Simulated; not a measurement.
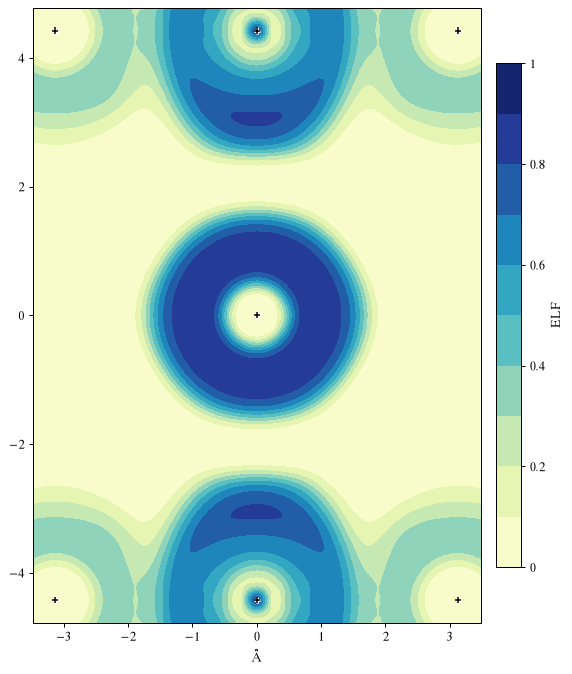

The ELF on a plane through atoms (crosses mark nuclei in the plane).

Computed with an electronic-structure code, DFT PBEsol, scalar-relativistic, plane waves, PAW.

Candidates:
A. ZrGeSe, a = 3.68 Å, b = 3.68 Å, c = 8.27 Å, α = 90.00°, β = 90.00°, γ = 90.00°. Space group P4/nmm.
B. CsSnI₃, a = 6.26 Å, b = 6.26 Å, c = 6.26 Å, α = 90.00°, β = 90.00°, γ = 90.00°. Space group Pm-3m; changed on purpose from its base cell (equal strain along all axes, cell held, atoms relaxed: +2.0 %).
C. Ti₂GeC, a = 3.06 Å, b = 3.06 Å, c = 19.46 Å, α = 90.00°, β = 90.00°, γ = 120.00°. Space group R-3m; started from the layered alpha-NaFeO2_166 prototype, which need not be the ambient phase; computed without spin polarisation.

### Which system is this?

Candidate B: CsSnI₃ on the (110) plane of the conventional cell, which holds Cs, Sn and I. Sn–I (3.13 Å): the ELF peaks at about 0.65 in the valence shell of I, 1.3 Å from its nucleus, and drops to about 0.30 between the two atoms. Cs–I (4.42 Å): the ELF peaks at about 0.80 in the valence shell of I, 1.4 Å from its nucleus, and drops to about 0 between the two atoms (a closed-shell, largely ionic contact).

Wall time of the runs: PBEsol single point (2 runs, 5 to 6 atoms), 22 s to 2.3 min each; PBEsol cell relaxation (4 atoms), 4.2 min. They ran on one thread of Arm Neoverse V1. Each time covers all that its run computed. The hosts were shared, so the times are rough. The program was a development build.
